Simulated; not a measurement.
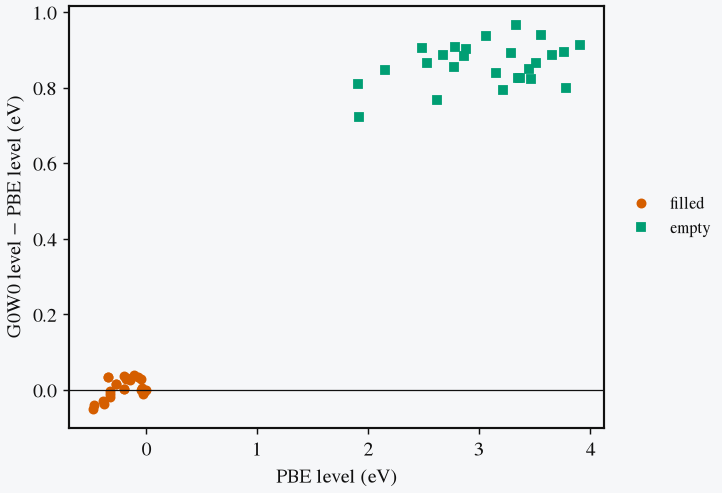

Change of each level from PBE to G0W0 against its PBE energy, both sets counted from their own valence top.

System: Sr₂NI, space group R-3m (No. 166), 4 atoms in the primitive cell, relaxed with r2SCAN+rVV10; a = 3.994 Å, c = 23.083 Å (hexagonal axes). Starting point: PBE, built-in PAW set, no spin polarisation, no spin-orbit coupling, 4×4×4 k mesh, 420 eV cutoff, fixed occupations. Many-body step: G0W0 with empty bands 317, screening cutoff 120 eV and frequency treatment contour deformation.

**By how much does the gap open?**

Over the k points that were corrected, the smallest gap goes from 1.91 eV in PBE (direct at F) to 2.64 eV in G0W0 (F to Γ), a change of +0.73 eV (+38 %).

**What are the quasiparticle weights at the band edges?**

The quasiparticle weight (renormalisation factor) lies between 0.70 and 0.80 for the top filled and first empty levels.

**Is the correction a rigid shift of the empty levels?**

Counted from the valence top, the lowest empty level moves by +0.81 eV at F, +0.73 eV at Γ and +0.91 eV at L; over the 13 points that were corrected the shifts run from +0.73 to +0.93 eV: a spread of 0.20 eV on a mean of 0.86 eV, so one scissor shift describes this level only roughly.

| k point | PBE direct gap (eV) | G0W0 direct gap (eV) |
| --- | --- | --- |
| F | 1.91 | 2.72 |
| Γ | 2.11 | 2.83 |
| L | 2.51 | 3.43 |

The k mesh is coarse (spacing up to 0.46 Å⁻¹), so the values aren't converged. Spin-orbit coupling is left out, which matters for I. Bands, cutoffs and mesh are finite, so these values aren't at the basis limit.

The run behind this (4 atoms in its input) took 12 min (wall time) on 2 threads of Arm Neoverse N1, with a peak memory of 0.81 GiB. The command was `dft run input.yaml --threads 2 --pin off --max-ram 2211MiB --backend cpu --events-out ev --progress --plain --runs-dir out`. The host was shared, and the program was a development build.
